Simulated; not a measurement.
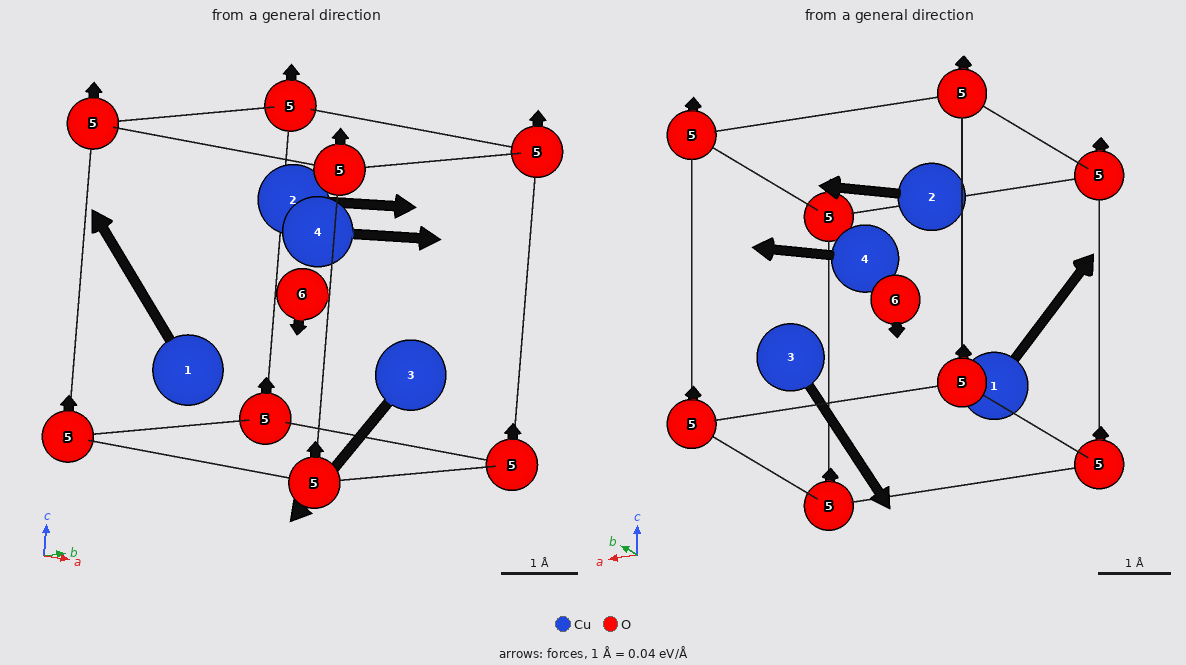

Structure drawing (spheres-only), viewed from two general directions. Atoms at the boundary of the simulation cell (the box) are drawn once for each face, edge or corner they touch. The arrows are the computed forces on the atoms.

System: Cu$_{2}$O. Setup: DFT PBEsol, scalar-relativistic, plane waves, PAW; plane waves up to 420 eV, the zone sampled with 8×8×8 points, Gaussian smearing of 0.05 eV, no spin polarisation.

Is this an equilibrium geometry?

Answer. No. The atoms still feel forces of up to about 0.084 eV/Å, above a usual threshold of 0.01 to 0.03 eV/Å.

Which atom carries the strongest force?

Answer. Cu1 and Cu3, about 0.084 eV/Å.

Its origin is a structure as deposited in the Crystallography Open Database. The cell was then strained or its atoms displaced on purpose. It was the input of a calculation with the program.

The PBEsol single point behind this (6 atoms in its input) took 24 s on 2 threads of Arm Neoverse V1, with a peak memory of 0.53 GiB. The host was shared, and the program was a development build.
